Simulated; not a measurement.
System: CdO, space group Fm-3m (No. 225).

Starting cell:
```xyz
2
Lattice="0.0000 2.3495 2.3495 2.3495 0.0000 2.3495 2.3495 2.3495 0.0000" Properties=species:S:1:pos:R:3 pbc="T T T"
Cd    0.0000    0.0000    0.0000
O     2.3495    2.3495    2.3495
```

Computed with an electronic-structure code: plane-wave DFT, no spin polarisation; energies at scaled volumes of the given cell, shape and fractions fixed, counted from the fit's minimum, third-order Birch-Murnaghan fit. Level: PBE.

k mesh 10×10×10; occupations Fermi–Dirac; smearing width 0.05 eV; potentials SSSP efficiency PAW; wave cutoff 1361 eV; density cutoff 13610 eV.

What does the calculation give for the energy and pressure against volume? The volume takes the values 12.19, 12.45, 12.71, 12.97, 13.23, 13.49, 13.75 Å³/atom.

A third-order Birch–Murnaghan fit gives V0 = 13.56 Å³/atom, B0 = 126 GPa and B′ = 4.8. The energy is 66.28 meV/atom at volume 12.19 Å³/atom and 1.03 meV/atom at 13.75 Å³/atom; the lowest computed point is at volume 13.49 Å³/atom (0.14 meV/atom), in a single well. The pressure falls from 17.24 GPa at volume 12.19 Å³/atom to −1.71 GPa at 13.75 Å³/atom, and changes sign near 13.56 Å³/atom.

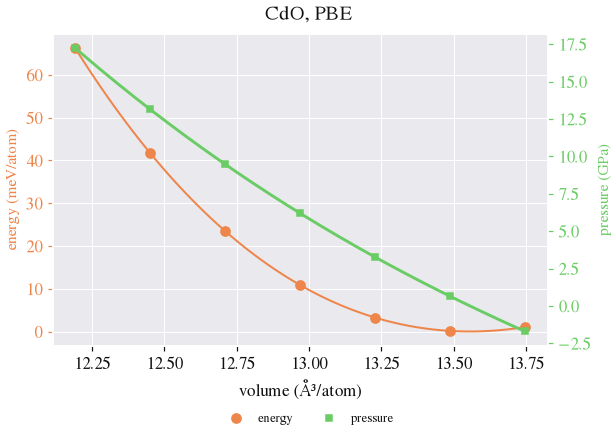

Time and hardware: the PBE equation of state behind this (2 atoms in its input) took 30 s (wall time) on 2 threads of Arm Neoverse V1. The host was shared, and the program was a development build.
